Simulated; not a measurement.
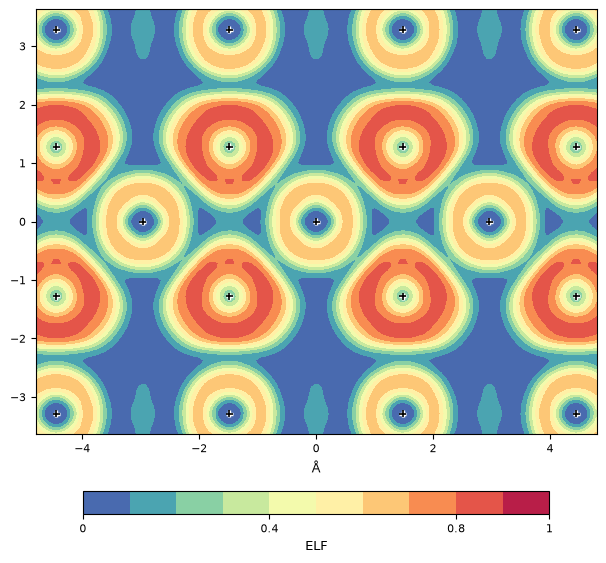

The ELF on a plane through atoms (crosses mark nuclei in the plane).

The calculation used DFT PBE, scalar-relativistic, plane waves, PAW.

Candidates:
A. Si, a = 5.47 Å, b = 5.47 Å, c = 5.47 Å, α = 90.00°, β = 90.00°, γ = 90.00°. Space group Fd-3m; a cell that goes back to a database of computed crystals (as listed there, or changed since), not necessarily the ambient phase.
B. HfO2, a = 5.10 Å, b = 5.10 Å, c = 5.10 Å, α = 90.00°, β = 90.00°, γ = 90.00°. Space group Fm-3m.
C. TiO2, a = 4.64 Å, b = 4.64 Å, c = 2.96 Å, α = 90.00°, β = 90.00°, γ = 90.00°. Space group P4₂/mnm; a cell that goes back to a database of computed crystals (as listed there, or changed since), not necessarily the ambient phase; computed without spin polarisation.

> Which candidate gave the map?

Candidate C: TiO2 on the (11̄0) plane of the conventional cell, which holds Ti and O. Ti–O (1.96 Å): the ELF peaks at about 0.80 in the valence shell of O, 0.6 Å from its nucleus, and is about 0.20 at the midpoint (no localised pair shows between them). Ti–O (2.00 Å): the ELF peaks at about 0.85 in the valence shell of O, 0.6 Å from its nucleus, and is about 0.20 at the midpoint: no shared electron pair shows on this line.

Time and hardware: 3 timed runs behind this (PBE cell relaxation; inputs of 2 to 6 atoms) needed 0.49 to 5.9 s of wall time each, on 4 to 8 threads of various AMD EPYC and Intel Xeon processors. Launch command of the longest: `dft run input.yaml --threads 8 --pin off --max-ram 20480MiB --backend cpu --events-out ev --progress --plain --runs-dir out`. The hosts were shared with other jobs. The program was a development build.
